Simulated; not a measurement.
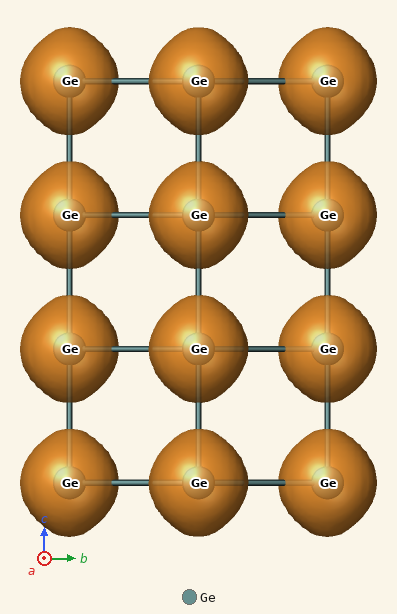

Figure. Ge. Isosurface of the valence electron density at 0.4 e/Å³ (orange), seen along the a axis. Sticks mark near contacts.

Space group Cmmm; a cell that goes back to a database of computed crystals (as listed there, or changed since), not necessarily the ambient phase; computed pressure about −3 GPa in this cell.

All numbers below come from Kohn-Sham DFT of a periodic cell, LDA, built-in PAW.

The density is the valence pseudo-density of a PAW calculation; it isn't the true density close to the nuclei.

Which contacts does the surface bridge?

At this value the density breaks into separate islands; it holds about 80 % of the electrons treated as valence (semicore included). It bridges none of the near contacts. It is pinched off along the sampled Ge–Ge (2.66 Å), Ge–Ge (2.76 Å) and Ge–Ge (2.91 Å) contacts. On the grid the lowest density along these lines, outside the cores, is 0.34 e/Å³ (Ge–Ge, 2.66 Å), 0.28 e/Å³ (Ge–Ge, 2.76 Å) and 0.17 e/Å³ (Ge–Ge, 2.91 Å).

Time and hardware: the LDA single point behind this took 4.6 s (wall time) on 2 threads of Intel Xeon at 2.5 GHz (Skylake/Cascade Lake), with a peak memory of 0.35 GiB. The host was shared, so the time is rough. The program was a development build.
